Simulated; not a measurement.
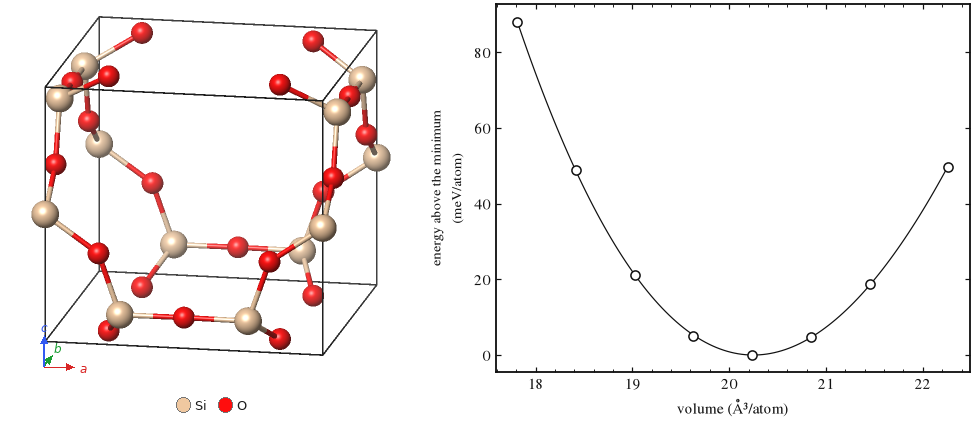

The figure shows the energy above the minimum against volume for SiO₂, space group P-4m2 (No. 115). The conventional cell is drawn beside the plot.

The given structure:
```
Si O
1.0
     6.88706    0.00000    0.00000
     0.00000    6.88706    0.00000
     0.00000    0.00000    6.40012
Si O
5 10
Direct
  0.26925 0.00000 0.11931
  0.00000 0.73075 0.88069
  0.00000 0.26925 0.88069
  0.73075 0.00000 0.11931
  0.00000 0.00000 0.50000
  0.19190 0.00000 0.35657
  0.00000 0.80810 0.64343
  0.00000 0.19190 0.64343
  0.80810 0.00000 0.35657
  0.19145 0.19145 0.00000
  0.19145 0.80855 0.00000
  0.80855 0.19145 0.00000
  0.80855 0.80855 0.00000
  0.50000 0.00000 0.12072
  0.00000 0.50000 0.87928
```

Method: third-order Birch-Murnaghan fit to density functional energies at scaled volumes of the given relaxed cell, shape and atoms relaxed at each volume; energies count from the fitted minimum; plane waves with PAW datasets, Γ-centred k mesh. Level: LDA, no spin polarisation.

wave cutoff 420 eV; k mesh 4×4×4; occupations Gaussian; smearing width 0.02 eV.

From this curve and the settings, what does the calculation give for the pressure and gap on the k mesh at the same points?

The pressure falls from 11.65 GPa at volume 17.809 Å³/atom to −7.44 GPa at 22.262 Å³/atom, and changes sign near 20.24 Å³/atom. The gap on the k mesh stays open and runs from 5.438 eV at volume 17.809 Å³/atom to 5.225 eV at 22.262 Å³/atom, with its largest value, 5.680 eV, at 19.631 Å³/atom.

| volume (Å³/atom) | pressure (GPa) | gap on the k mesh (eV) |
| --- | --- | --- |
| 17.809 | 11.65 | 5.438 |
| 18.416 | 8.89 | 5.601 |
| 19.024 | 5.79 | 5.671 |
| 19.631 | 2.78 | 5.680 |
| 20.238 | 0.00 | 5.640 |
| 20.845 | −2.53 | 5.560 |
| 21.452 | −4.80 | 5.441 |
| 22.262 | −7.44 | 5.225 |

Keep in mind: pressure derivative unusual; xc potential rough in thin density.

Wall times with 15 atoms in the input, where recorded: LDA fixed-volume relaxation (7 runs), 34 to 49 s each; LDA cell relaxation, 45 s. They ran on 4 threads of Arm Neoverse V2. Launch command: `dft run input.yaml --threads 4 --pin off --max-ram 10240MiB --backend cpu --events-out ev --progress --plain --runs-dir out`. Each time covers all that its run computed. The hosts were shared with other jobs. The program was a development build.
